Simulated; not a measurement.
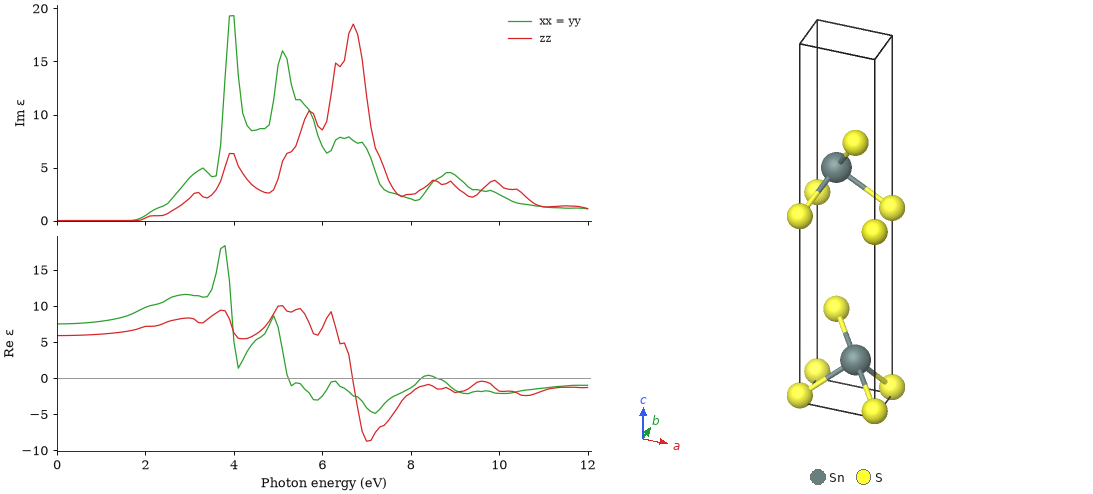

Imaginary and real parts of the dielectric function from interband transitions, 12×12×4 mesh, 0.1 eV broadening. The structure is drawn too.

Input of the run:

```
crystal:
  lattice:
    - [3.7024825998, 0.0, 0.0]
    - [-1.8512412999, 3.2064439885, 0.0]
    - [0.0, 0.0, 13.9713698274]
  atoms:
    - { symbol: Sn, position: [0.3333333333, 0.6666666667, 0.6250000504] }
    - { symbol: Sn, position: [0.6666666667, 0.3333333333, 0.1250000504] }
    - { symbol: S, position: [0.6666666667, 0.3333333333, 0.7307918853] }
    - { symbol: S, position: [0.3333333333, 0.6666666667, 0.2307918853] }
    - { symbol: S, position: [0.0, 0.0, 0.0192100642] }
    - { symbol: S, position: [0.0, 0.0, 0.5192100642] }
basis:
  ecutwfc: 420
kpoints:
  mp_grid: { grid: [12, 12, 2] }
hamiltonian:
  xc: pbe
scf:
  occupations: { method: gaussian, width: 0.01 }
  n_extra_bands: 24
output:
  eigenvalues: true
  optics: { e_range: [0, 14], sigma: 0.1, nscf_kmesh: { grid: [12, 12, 4] } }
checkpoint:
  read: start.run
  write: ck
  compress: false
  write_wavefunctions: false
  write_every: 100000
```

Launched with:
```bash
dft run input.yaml --threads 2 --pin off --max-ram 7168MiB --backend cpu --events-out ev --progress --plain --runs-dir out
```

**Where does absorption set in?**

The smallest direct gap is 1.73 eV; Im ε reaches a twentieth of its peak at about 2.2 eV.

**Where are the main peaks of Im ε?**

The most prominent peaks of Im ε (xx = yy) lie at 4.0 eV (19), 5.1 eV (16) and 8.9 eV (4.5). For zz they lie at 3.9 eV (6.3) and 6.7 eV (19).

**What does the number of distinct curves say about the crystal?**

Two diagonal components agree and the third differs: the response is uniaxial.

**Does it absorb visible light at this level?**

It absorbs visible light at this level: direct transitions start within the visible range (semilocal gaps are too small, so the true onset lies higher).

Independent particles: no excitons or local fields. Re ε holds only the bands summed; completed, the static electronic values are 7.63 and 6.02.

Timing: the PBE single point behind this (6 atoms in its input) needed 4.4 min of wall time on 2 threads of Intel Xeon at 2.5 GHz (Skylake/Cascade Lake), with a peak memory of 1.4 GiB. The host was shared, and the program was a development build.
